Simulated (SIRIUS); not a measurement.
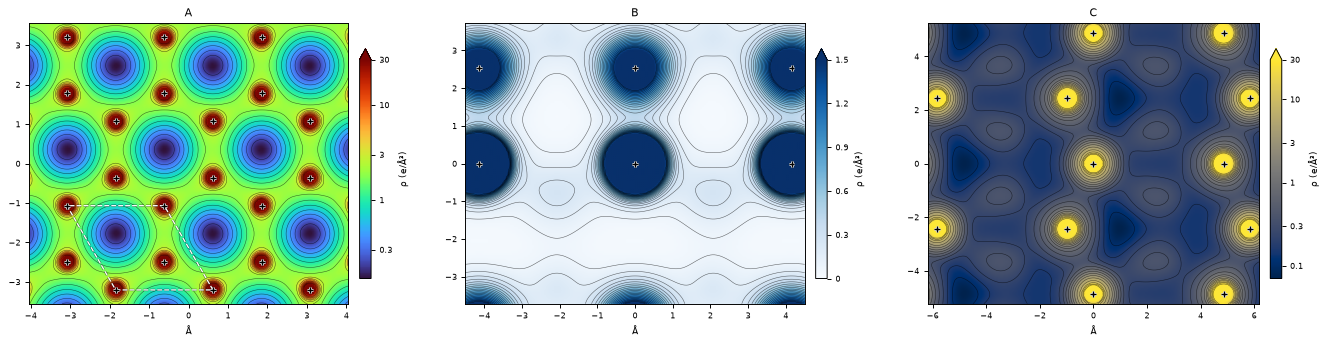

The electron density of 3 systems, each on a plane through atoms (crosses mark nuclei in the plane).

Level of theory: SIRIUS, Kohn-Sham DFT of a periodic cell, PBE, all-electron FP-LAPW.

System 1: CdS, the (100) plane of the conventional cell. Space group P6₃mc.

```
CELL_PARAMETERS angstrom
4.15000 0.00000 0.00000
-2.07500 3.59401 0.00000
0.00000 0.00000 6.73700
ATOMIC_POSITIONS crystal
Cd 0.66667 0.33333 0.50000
Cd 0.33333 0.66667 0.00000
S 0.66667 0.33333 0.87500
S 0.33333 0.66667 0.37500
```

System 2: NbAs, the (110) plane of the conventional cell. Space group I4₁md.

```xyz
8
Lattice="3.4517 0.0000 0.0000 0.0000 3.4517 0.0000 0.0000 0.0000 11.6800" Properties=species:S:1:pos:R:3 pbc="T T T"
Nb    1.7259    0.0000    2.9200
Nb    0.0000    1.7259    8.7600
Nb    0.0000    0.0000    5.8400
Nb    1.7259    1.7259    0.0000
As    0.0000    1.7259    1.9389
As    1.7259    0.0000    7.7789
As    0.0000    0.0000   10.6989
As    1.7259    1.7259    4.8589
```

System 3: C, the (001) plane of the conventional cell. Space group R-3m; a cell that goes back to a database of computed crystals (as listed there, or changed since), not necessarily the ambient phase.

```xyz
12
Lattice="2.4664 0.0000 0.0000 -1.2332 2.1359 0.0000 0.0000 0.0000 24.8478" Properties=species:S:1:pos:R:3 pbc="T T T"
C     0.0000    0.0000    2.1660
C     1.2332    0.7120   10.4488
C     0.0000    1.4240   18.7313
C     1.2332    0.7120    2.1662
C     0.0000    1.4240   10.4490
C     0.0000    0.0000   18.7315
C     0.0000    0.0000    6.1163
C     1.2332    0.7120   14.3988
C     0.0000    1.4240   22.6816
C     1.2332    0.7120    6.1165
C     0.0000    1.4240   14.3991
C     0.0000    0.0000   22.6819
```

Match each panel to its system.

Panel A is system 3, C: the plane holds C. C–C (1.42 Å): ρ is about 2 e/Å³ halfway. Panel B is system 1, CdS: the plane holds Cd and S. Cd–S (2.53 Å): the density is about 0.42 e/Å³ at the midpoint. Panel C is system 2, NbAs: the plane holds Nb and As.

Wall time of the runs with 4 atoms in the input: PBE band structure (2 runs), 2.7 to 5.5 min each on one thread of AMD EPYC 7B13 (Zen 3); PBE single point, 31 min on one thread of Arm Neoverse V1. This isn't a like-for-like benchmark. The hosts were shared, so the times are rough.
